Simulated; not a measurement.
## Ge: geometry relaxation

The run: geometry relaxation of Ge (P6₃/mmc, 4 atoms in the cell). Method and program: DFT r2SCAN, scalar-relativistic, plane waves, PAW, no spin polarisation.

The structure derives from a Materials Project entry. Figures and captions count atoms from 1; the log counts them from 0 in places.

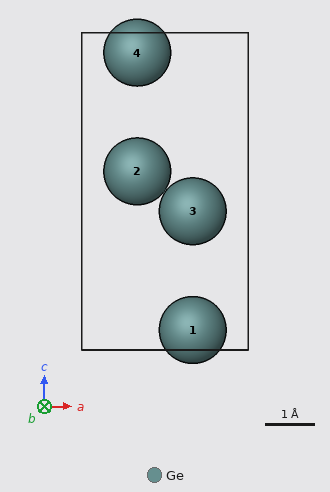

*The input geometry (spheres-only view of the cell of the calculation, along the b axis; atoms are numbered from 1 in the order of the input). An atom can appear more than once, as a periodic image.*

The input
```yaml
crystal:
  lattice:
    - [3.9975858431, 0.0, 0.0]
    - [-1.9987929216, 3.462010894, 0.0]
    - [0.0, 0.0, 6.59937795]
  atoms:
    - { symbol: Ge, position: [0.66666667, 0.33333333, 0.06290125] }
    - { symbol: Ge, position: [0.33333333, 0.66666667, 0.56290125] }
    - { symbol: Ge, position: [0.66666667, 0.33333333, 0.43709875] }
    - { symbol: Ge, position: [0.33333333, 0.66666667, 0.93709875] }
basis:
  ecutwfc: 500
kpoints:
  mp_grid: { grid: [12, 12, 6] }
hamiltonian:
  xc: r2scan
scf:
  occupations: { method: gaussian, width: 0.01 }
output:
  forces: true
  stress: true
  eigenvalues: true
  write_density: true
  write_potential: true
  elf: true
  volumetric_format: npy
relax:
  adjacent_minimum: "off"
  f_tol: 0.005
  max_steps: 80
  cell: { stress_tol: 0.05 }
```

Machine: 1 thread of Arm Neoverse V1, 24 GiB of memory available, shared host.

Launched with:
```bash
dft run input.yaml --threads 1 --pin off --max-ram 2560MiB --backend cpu --events-out ev --progress --plain --runs-dir out
```

Log
```
Engine: dft, aarch64-unknown-linux-gnu
Pseudopotentials: kind: paw
Pseudopotential: Ge, paw, valence charge 14, recommended cutoff 500 eV (meta_gga), Ge.paw
Functional definition: r2SCAN
  parameter k0 = 0.174
  parameter k1 = 0.065
  parameter a1 = 4.9479
  exchange = r2scan_x(k0 = k0, k1 = k1, a1 = a1)
  correlation = r2scan_c
Crystal: 4 atoms, lattice volume = 91.333 Å³
Basis set: ecut = 500 eV, 2311 PW (Γ), exchange–correlation on 120×120×200 points (64 copies of the dense FFT grid, shifted against one another)
Bands: 34, of which v1, the nominal top of the filled ones, is band 28 counted from 1 (27 counted from 0)
Symmetry: 24 space group operations
Space group: P63/mmc (ITA 194), of the structure as read, at distance tolerance 4.5e-5 Å
k-points: 76 of 864
Non-local potential: Ge, projectors of the file, l = 0: 2, l = 1: 2, l = 2: 3, l = 3: 1
PAW form: soft (Blöchl's): semilocal exchange-correlation on the pseudo side does not see the compensation charge
PAW frozen core: Ge, regenerated for the run's functional (the file was generated under x = pbe(κ = 0.804, μ = 0.2195149727645171), c = pbe(β = 0.06672455060314922))
PAW one-centre angular grid: Ge, 590 points (default); XC on 160 Gauss nodes
Initial density: superposition of atomic densities (neutral atoms: chi_scale 0, normalization atom), corrected by the library's trained network
Initial wavefunctions: pseudopotential atomic-orbital guess
Functional: x = r2scan, c = r2scan; τ floored in thin density (d = 2e-4 eV/Å³)
SCF iter   1: F=—  HF=-17211.537899 eV  |F-HF|=—  |Δ(HF+E_count)|=         —  Δρ=6.45e-3  dr2=1.27e-2  dr2_τ=8.88e-3  ethr=1.77e-3  ⟨swp⟩=6.5  Hψ=9784  notcnv=0
preconditioner: auto → Resta (q_TF=auto, 2.515 Å⁻¹)  ε∞=2.5  [insulator: Δε(μ)=0.054 eV  Ē_g=23.517 eV  σ=0.010 eV  W_gap=1.00  n_scr=22 (ndim 8)  ℏωp=29.1 eV  f_vac=0.073  D(μ)=0.00/eV (n_scr^D=0)  ε∞_Penn≈2.5]
SCF iter   2: F=—  HF=-17211.556774 eV  |F-HF|=—  |Δ(HF+E_count)|=   1.89e-2  Δρ=1.69e-3  dr2=1.08e-3  dr2_τ=4.93e-5  ethr=2.27e-5  ⟨swp⟩=3.0  Hψ=5971  notcnv=0  defer=109
SCF iter   3: F=—  HF=-17211.556884 eV  |F-HF|=—  |Δ(HF+E_count)|=   1.10e-4  Δρ=1.20e-3  dr2=4.71e-4  dr2_τ=5.02e-6  ethr=1.94e-6  ⟨swp⟩=2.0  Hψ=4891  notcnv=0  defer=109
SCF iter   4: F=—  HF=-17211.556974 eV  |F-HF|=—  |Δ(HF+E_count)|=   8.99e-5  Δρ=4.61e-5  dr2=1.41e-6  dr2_τ=7.93e-8  ethr=8.40e-7  ⟨swp⟩=2.0  Hψ=3348  notcnv=0  defer=109
SCF iter   5: F=—  HF=-17211.556972 eV  |F-HF|=—  |Δ(HF+E_count)|=   2.01e-6  Δρ=1.79e-5  dr2=2.50e-7  dr2_τ=4.09e-9  ethr=2.53e-9  ⟨swp⟩=2.0  Hψ=4603  notcnv=0  defer=109
SCF iter   6: F=-17211.556972 eV  HF=-17211.556972 eV  |F-HF|=2.91e-11  |Δ(HF+E_count)|=   1.70e-7  Δρ=2.27e-6  dr2=5.59e-9  dr2_τ=3.06e-10  ethr=1.79e-10  ⟨swp⟩=12.5  Hψ=15681  notcnv=0
SCF 1 converged in 6 iterations: F = -17211.556972 eV  dr2 = 5.59e-9
  greatest PAW one-centre occupation: 0.998 electrons in one spin orbital (limit 2), on the Ge atom at site 3 (counted from 0), in its partial waves of l = 2
relax step   1: F+E_penalty+E_count = -17211.55697186 eV  Δ(F+E_penalty+E_count) = +0.000e0 eV  max|allowed force component| = 2.139e-3 eV/Å  Δτ_max = 0.0000 Å  P = -0.037 GPa  Ω = 91.333 Å³  (6 SCF iters, dr2 threshold 1.00e-7 eV, accepted)
Crystal: 4 atoms, lattice volume = 91.289 Å³
Initial density: handed on by an earlier stage of this run
Initial wavefunctions: those handed on with the density
iter 1 solved again at ethr=2.24e-8 eV; its pass at ethr=3.10e-3 eV (dr2=1.25e-5 eV) is discarded
SCF iter   1: F=—  HF=-17211.556928 eV  |F-HF|=—  |Δ(HF+E_count)|=         —  Δρ=1.44e-4  dr2=1.35e-5  dr2_τ=2.81e-5  ethr=2.24e-8  ⟨swp⟩=3.4  Hψ=13876  notcnv=0
preconditioner: auto → Resta (q_TF=auto, 2.515 Å⁻¹)  ε∞=2.5  [insulator: Δε(μ)=0.110 eV  Ē_g=23.373 eV  σ=0.010 eV  W_gap=1.00  n_scr=22 (ndim 8)  ℏωp=29.1 eV  f_vac=0.073  D(μ)=0.00/eV (n_scr^D=0)  ε∞_Penn≈2.5]
SCF iter   2: F=—  HF=-17211.556990 eV  |F-HF|=—  |Δ(HF+E_count)|=   6.15e-5  Δρ=8.58e-5  dr2=5.04e-6  dr2_τ=1.65e-8  ethr=2.24e-8  ⟨swp⟩=2.0  Hψ=3192  notcnv=0
SCF iter   3: F=—  HF=-17211.556989 eV  |F-HF|=—  |Δ(HF+E_count)|=   6.19e-7  Δρ=1.36e-5  dr2=1.70e-7  dr2_τ=5.95e-9  ethr=8.99e-9  ⟨swp⟩=2.0  Hψ=3177  notcnv=0
SCF iter   4: F=—  HF=-17211.556989 eV  |F-HF|=—  |Δ(HF+E_count)|=   5.75e-9  Δρ=6.36e-6  dr2=4.56e-8  dr2_τ=1.69e-10  ethr=3.04e-10  ⟨swp⟩=2.3  Hψ=4741  notcnv=0
SCF iter   5: F=-17211.556989 eV  HF=-17211.556989 eV  |F-HF|=6.52e-9  |Δ(HF+E_count)|=  2.55e-10  Δρ=2.51e-6  dr2=5.96e-9  dr2_τ=6.30e-11  ethr=3.25e-11  ⟨swp⟩=7.0  Hψ=13845  notcnv=0
SCF 2 converged in 5 iterations: F = -17211.556989 eV  dr2 = 5.96e-9
  greatest PAW one-centre occupation: 0.998 electrons in one spin orbital (limit 2), on the Ge atom at site 2 (counted from 0), in its partial waves of l = 2
relax step   2: F+E_penalty+E_count = -17211.55698936 eV  Δ(F+E_penalty+E_count) = -1.751e-5 eV  max|allowed force component| = 1.028e-2 eV/Å  Δτ_max = 0.0013 Å  P = -0.006 GPa  Ω = 91.289 Å³  energy of the carried Pulay correction = +1.389e-5 eV  (5 SCF iters, dr2 threshold 1.82e-8 eV, accepted)
Crystal: 4 atoms, lattice volume = 91.291 Å³
iter 1 solved again at ethr=5.32e-9 eV; its pass at ethr=3.10e-3 eV (dr2=2.98e-6 eV) is discarded
SCF iter   1: F=—  HF=-17211.557003 eV  |F-HF|=—  |Δ(HF+E_count)|=         —  Δρ=7.81e-5  dr2=3.26e-6  dr2_τ=8.56e-6  ethr=5.32e-9  ⟨swp⟩=2.9  Hψ=12770  notcnv=0
preconditioner: auto → Resta (q_TF=auto, 2.515 Å⁻¹)  ε∞=2.5  [insulator: Δε(μ)=0.095 eV  Ē_g=23.373 eV  σ=0.010 eV  W_gap=1.00  n_scr=22 (ndim 8)  ℏωp=29.1 eV  f_vac=0.073  D(μ)=0.00/eV (n_scr^D=0)  ε∞_Penn≈2.5]
SCF iter   2: F=—  HF=-17211.557020 eV  |F-HF|=—  |Δ(HF+E_count)|=   1.73e-5  Δρ=4.68e-5  dr2=1.27e-6  dr2_τ=4.58e-9  ethr=5.32e-9  ⟨swp⟩=2.9  Hψ=4724  notcnv=0
SCF iter   3: F=—  HF=-17211.557020 eV  |F-HF|=—  |Δ(HF+E_count)|=   1.17e-7  Δρ=6.65e-6  dr2=3.67e-8  dr2_τ=1.42e-9  ethr=2.27e-9  ⟨swp⟩=2.0  Hψ=3177  notcnv=0
SCF iter   4: F=-17211.557020 eV  HF=-17211.557020 eV  |F-HF|=2.13e-9  |Δ(HF+E_count)|=   1.21e-9  Δρ=3.00e-6  dr2=9.98e-9  dr2_τ=3.70e-11  ethr=2.12e-11  ⟨swp⟩=7.1  Hψ=13842  notcnv=0
SCF 3 converged in 4 iterations: F = -17211.557020 eV  dr2 = 9.98e-9
relax step   3: F+E_penalty+E_count = -17211.55702032 eV  Δ(F+E_penalty+E_count) = -3.095e-5 eV  max|allowed force component| = 1.300e-3 eV/Å  Δτ_max = 0.0007 Å  P = -0.005 GPa  Ω = 91.291 Å³  energy of the carried Pulay correction = +1.336e-5 eV  (4 SCF iters, dr2 threshold 1.19e-8 eV, accepted)
Initial wavefunctions: pseudopotential atomic-orbital guess (no wavefunctions were taken with the density)
iter 1 solved again at ethr=2.43e-7 eV; its pass at ethr=3.10e-3 eV (dr2=1.36e-4 eV) is discarded
SCF iter   1: F=—  HF=-17211.557011 eV  |F-HF|=—  |Δ(HF+E_count)|=         —  Δρ=1.83e-5  dr2=1.66e-8  dr2_τ=7.19e-10  ethr=2.43e-7  ⟨swp⟩=3.0  Hψ=15596  notcnv=0
eigensolver tolerance schedule: the retry pair's looser diagonalisation over-reported the residual by 8205.07 of it (diagonalisation noise at 1.80 of the residual, at the tolerance the schedule requests for it); recorded, not acted on — ethr = c·dr2/N_el stays at c = 1.0e-1
preconditioner: auto → Resta (q_TF=auto, 2.515 Å⁻¹)  ε∞=2.5  [insulator: Δε(μ)=0.097 eV  Ē_g=23.373 eV  σ=0.010 eV  W_gap=1.00  n_scr=22 (ndim 8)  ℏωp=29.1 eV  f_vac=0.073  D(μ)=0.00/eV (n_scr^D=0)  ε∞_Penn≈2.5]
SCF iter   2: F=—  HF=-17211.557007 eV  |F-HF|=—  |Δ(HF+E_count)|=   4.58e-6  Δρ=9.24e-6  dr2=4.97e-9  dr2_τ=1.40e-8  ethr=2.96e-11  ⟨swp⟩=3.4  Hψ=6487  notcnv=0
SCF iter   3: F=—  HF=-17211.557006 eV  |F-HF|=—  |Δ(HF+E_count)|=   1.05e-6  Δρ=3.41e-6  dr2=9.55e-10  dr2_τ=1.87e-9  ethr=8.87e-12  ⟨swp⟩=2.0  Hψ=4703  notcnv=0
SCF iter   4: F=—  HF=-17211.557006 eV  |F-HF|=—  |Δ(HF+E_count)|=   1.62e-7  Δρ=3.74e-7  dr2=6.88e-11  dr2_τ=7.56e-12  ethr=1.70e-12  ⟨swp⟩=2.0  Hψ=3192  notcnv=0
SCF iter   5: F=-17211.557006 eV  HF=-17211.557006 eV  |F-HF|=3.64e-11  |Δ(HF+E_count)|=  6.08e-10  Δρ=7.02e-8  dr2=3.01e-12  dr2_τ=4.43e-13  ethr=1.00e-12  ⟨swp⟩=5.1  Hψ=11419  notcnv=0
SCF 4 converged in 5 iterations: F = -17211.557006 eV  dr2 = 3.01e-12
relax step   4: F+E_penalty+E_count = -17211.55700566 eV  Δ(F+E_penalty+E_count) = +1.466e-5 eV  max|allowed force component| = 1.288e-3 eV/Å  Δτ_max = 0.0000 Å  P = -0.005 GPa  Ω = 91.291 Å³  stress off target by 7.80e-3 GPa  SCF on the basis re-selected at this cell (its energy is not comparable with the rows above)  (5 SCF iters)
```

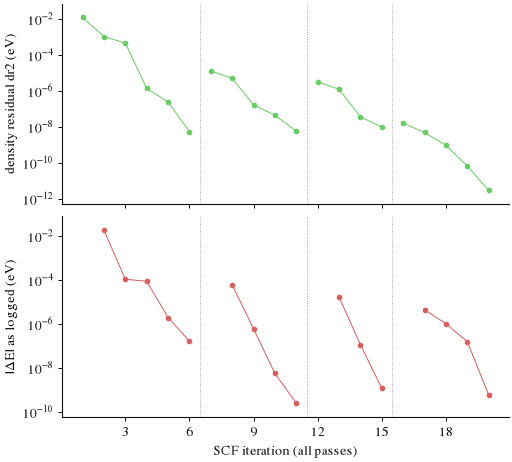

*Convergence of the self-consistent field: density residual dr2 and size of the energy change against the SCF iteration. The dotted lines part the SCF passes of the relaxation: geometry steps, rejected trials and re-solves on a re-selected basis.*

The passes take 6, 5, 4 and 5 iterations.

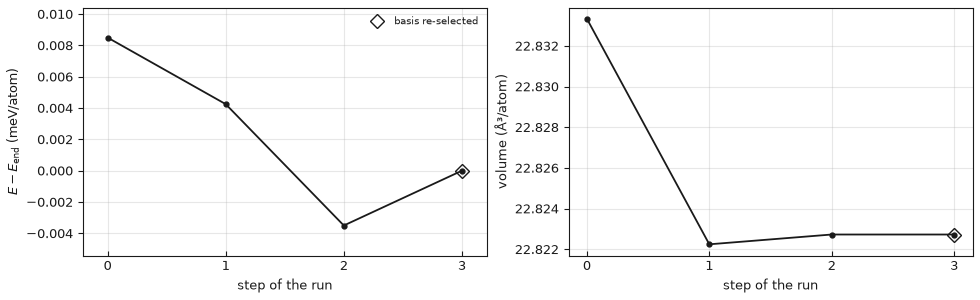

*Progress of the relaxation, step by step (the first geometry is step 0 here and step 1 in the log).*

No atom moves by more than 0.005 Å relative to the cell. The space group stays P6_3/mmc (No. 194). Over 2 geometry steps the energy falls by next to nothing (0.0 meV per atom). The largest force component goes from 0.0021 to 0.0013 eV/Å. Pressure: −0.04 GPa at the start and −0.01 GPa at the end. A last SCF at the same geometry on a re-selected plane-wave basis shifts the energy by +0.0 meV per atom. (Atoms are counted from 1 in the order of the input.)

```
basis re-selected at this cell: Δ(F+E_penalty+E_count) = +1.466e-5 eV, ΔP = -0.000 GPa vs the last step (what re-selecting the basis moved, of the pressure what is left beyond the Pulay correction that the steps carried, after the strain that the cell walked since its last selection, with what the two solves' SCF thresholds leave and, on support functions, any second-order correction that the steps lacked; it is no measure of the basis error at this ecutwfc). This SCF's stress stands 7.80e-3 GPa from its target on what of the cell is left free (relax.cell.stress_tol is 5.00e-2 GPa) and its largest allowed force component is 1.29e-3 eV/Å (relax.f_tol is 5.00e-3 eV/Å): within both
SCF converged after 5 iterations
Free energy (F): -17211.557006 eV
Harris-Foulkes:  -17211.557006 eV  (|F-HF|=3.64e-11)
Internal energy: -17211.557006 eV  (E = F + TS)
E sigma→0 (E₀):  -17211.557006 eV
Fermi energy:    8.500750 eV
--- Per-component energies (eV) ---
  E_band       = -640.657378
  E_kinetic    = 444.005151
  E_local      = -9925.748221  (includes V_loc(G=0)·N_el)
  E_nonlocal   = 1680.098435
  E_hartree    = 4360.095433
  E_xc         = -276.357117
  E_vxc        = -271.552590  (∫ρ·V_xc dr)
  E_paw        = -8136.685552  (= ΣΔE_a)
  E_vpaw       = -1302.895347  (= ΣTr[D̂ρ^β])
  E_aug_tail   = 0.000066  (compensation charges beyond the density's cutoff)
  E_vtau       = 15.244375  (kinetic-family band-sum trace: ∫τ·v_τ [+ j·A + Jᵃ·Aᵃ] dr)
  E_ewald      = -5352.622139
  E_core_change = -4.343063  (= ΣΔE_core)
  E_smearing   = -0.000000  (= −TS)
  E_closure    = 0.000000  (closes the sum)
  Σ components = -17211.557006   (vs F -17211.557006, Δ=0.00e0)
--- Forces (eV/Å), atoms counted from 1 ---
  atom   1  Ge     0.00000000     0.00000000    -0.00128752
  atom   2  Ge    -0.00000000    -0.00000000    -0.00128752
  atom   3  Ge     0.00000000     0.00000000     0.00128752
  atom   4  Ge    -0.00000000    -0.00000000     0.00128752
  max |Σ_I F_I| component: 2.31e-17 eV/Å
--- Stress (GPa, compression-positive) ---
       -0.007796      -0.000000       0.000000
       -0.000000      -0.007796       0.000000
        0.000000       0.000000      -0.000574
  P = ⅓ Tr σ = -0.0054 GPa (-0.054 kbar)
--- Band table (eV; the first three rows and the last of 76) ---
  k-point 0: bands = ["-17.1721", "-17.1721", "-17.1319", "-17.1316", "-17.1316", "-17.1190", "-17.1038", "-17.1038", "-17.0483", "-17.0483", "-16.9155", "-16.9155", "-16.9062", "-16.8905", "-16.8847", "-16.8847", "-16.8611", "-16.8611", "-16.8334", "-16.8334", "-4.9759", "-2.8376", "0.4497", "6.7743", "6.7743", "8.1520", "8.4517", "8.4517", "8.5491", "8.7288", "10.7610", "10.7610", "11.2628", "13.1616"]
  k-point 1: bands = ["-17.1701", "-17.1701", "-17.1363", "-17.1363", "-17.1308", "-17.1195", "-17.0987", "-17.0987", "-17.0521", "-17.0521", "-16.9128", "-16.9128", "-16.9056", "-16.8919", "-16.8862", "-16.8862", "-16.8593", "-16.8593", "-16.8352", "-16.8352", "-4.8883", "-3.1150", "0.9052", "6.6909", "6.8517", "6.8517", "8.2665", "8.2665", "8.6398", "9.8274", "10.9490", "10.9490", "11.3837", "12.9613"]
  k-point 2: bands = ["-17.1644", "-17.1644", "-17.1457", "-17.1457", "-17.1277", "-17.1212", "-17.0877", "-17.0877", "-17.0619", "-17.0619", "-16.9060", "-16.9060", "-16.9034", "-16.8954", "-16.8908", "-16.8908", "-16.8541", "-16.8541", "-16.8402", "-16.8402", "-4.6290", "-3.6707", "1.9906", "4.9932", "7.0774", "7.0774", "7.8600", "7.8600", "8.9070", "9.8122", "11.3869", "11.3869", "12.4862", "12.4862"]
  k-point 75: bands = ["-17.1879", "-17.1879", "-17.1643", "-17.1643", "-17.0957", "-17.0957", "-17.0253", "-17.0253", "-16.9998", "-16.9998", "-16.9829", "-16.9829", "-16.9442", "-16.9442", "-16.9130", "-16.9130", "-16.8376", "-16.8376", "-16.8091", "-16.8091", "-1.7153", "-1.7153", "-0.1127", "-0.1127", "3.8891", "3.8891", "6.1880", "6.1880", "9.8582", "9.8582", "12.7545", "12.7545", "14.5471", "14.5471"]
--- Relaxed structure (3 steps of the walk, 3 accepted, 1 SCFs on fresh bases) ---
  F+E_penalty+E_count = -17211.55700566 eV   max|allowed force component| = 1.288e-3 eV/Å   (the final SCF, on the basis selected at the relaxed cell)
  cell:  # Å, volume = 91.2909 Å³
    - [3.9956487021124607, 2.8853515115562333e-11, 0.0]
    - [-1.9978243510812184, 3.460333280613286, 0.0]
    - [0.0, 0.0, 6.602710984982074]
  atoms:
    - { symbol: Ge, position: [0.6666666666666665, 0.33333333333333326, 0.06298143427765907] }
    - { symbol: Ge, position: [0.3333333333333333, 0.6666666666666666, 0.562981434277659] }
    - { symbol: Ge, position: [0.6666666666666665, 0.33333333333333326, 0.43701856572234093] }
    - { symbol: Ge, position: [0.3333333333333333, 0.6666666666666666, 0.9370185657223409] }
```

Trajectory as extended XYZ (Å, eV, eV/Å), 4 frames, from step=1 to step=4
```
4
Lattice="3.9976 0.0000 0.0000 -1.9988 3.4620 0.0000 0.0000 0.0000 6.5994" Properties=species:S:1:pos:R:3:forces:R:3 step=1 energy=-17211.55697 pressure_GPa=-0.04
Ge    1.9988    1.1540    0.4151    0.0000   0.0000   0.0021
Ge    0.0000    2.3080    3.7148    0.0000   0.0000   0.0021
Ge    1.9988    1.1540    2.8846    0.0000   0.0000  -0.0021
Ge    0.0000    2.3080    6.1843    0.0000   0.0000  -0.0021
4
Lattice="3.9944 0.0000 0.0000 -1.9972 3.4593 0.0000 0.0000 0.0000 6.6066" Properties=species:S:1:pos:R:3:forces:R:3 step=2 energy=-17211.55699 pressure_GPa=-0.01
Ge    1.9972    1.1531    0.4168    0.0000   0.0000  -0.0103
Ge    0.0000    2.3062    3.7201    0.0000   0.0000  -0.0103
Ge    1.9972    1.1531    2.8865    0.0000   0.0000   0.0103
Ge    0.0000    2.3062    6.1898    0.0000   0.0000   0.0103
4
Lattice="3.9956 0.0000 0.0000 -1.9978 3.4603 0.0000 0.0000 0.0000 6.6027" Properties=species:S:1:pos:R:3:forces:R:3 step=3 energy=-17211.55702 pressure_GPa=-0.01
Ge    1.9978    1.1534    0.4158    0.0000   0.0000  -0.0013
Ge    0.0000    2.3069    3.7172    0.0000   0.0000  -0.0013
Ge    1.9978    1.1534    2.8855    0.0000   0.0000   0.0013
Ge    0.0000    2.3069    6.1869    0.0000   0.0000   0.0013
4
Lattice="3.9956 0.0000 0.0000 -1.9978 3.4603 0.0000 0.0000 0.0000 6.6027" Properties=species:S:1:pos:R:3:forces:R:3 step=4 energy=-17211.55701 pressure_GPa=-0.01
Ge    1.9978    1.1534    0.4158    0.0000   0.0000  -0.0013
Ge    0.0000    2.3069    3.7172    0.0000   0.0000  -0.0013
Ge    1.9978    1.1534    2.8855    0.0000   0.0000   0.0013
Ge    0.0000    2.3069    6.1869    0.0000   0.0000   0.0013
```

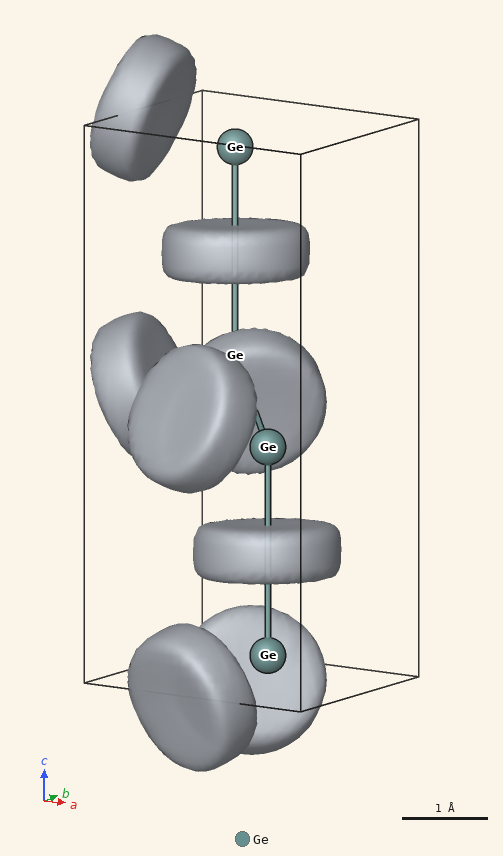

*Isosurface of the ELF at 0.55 (grey), seen slightly off an axis. Only the valence region is drawn (cores and ρ < 0.01 e/Å³ removed). Sticks mark near contacts. The outline is the cell set on symmetry axes.*

Along the contacts the grid gives the following. Ge–Ge (2.45 Å): the ELF peaks at about 0.80 between the atoms (a covalent bond). The plotted fields are those of the smooth pseudo-waves, so they aren't physical inside the PAW spheres.

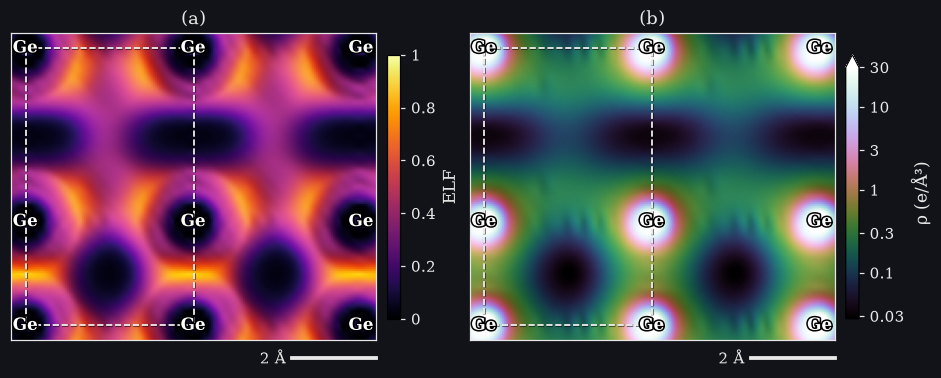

*(a) ELF; (b) valence pseudo-density on the (010) plane of the conventional cell.*

Atoms in the plane: Ge. Ge–Ge (2.47 Å): the density is about 0.49 e/Å³ at the midpoint; the ELF peaks at about 0.80 between the atoms, which marks a covalent bond. Away from the nuclei the density in this plane falls to 0.03 e/Å³ at its lowest.

Summary

| quantity | value |
| --- | --- |
| outcome | converged |
| space group (tolerance 0.01 Å) | P6₃/mmc (194) |
| electrons treated | 56 |
| free energy | −17211.5570 eV |
| Fermi energy | 8.501 eV |
| gap on the k-point mesh | 0.10 eV |
| pressure | −0.01 GPa |
| final volume | 91.29 Å³ |
| largest force (length of the vector) at the end | 0.001 eV/Å |
| final cell | a = 3.996 Å, b = 3.996 Å, c = 6.603 Å, α = 90.00°, β = 90.00°, γ = 120.00° |
| wall time | 2.1 min |
| peak memory | 0.69 GiB |
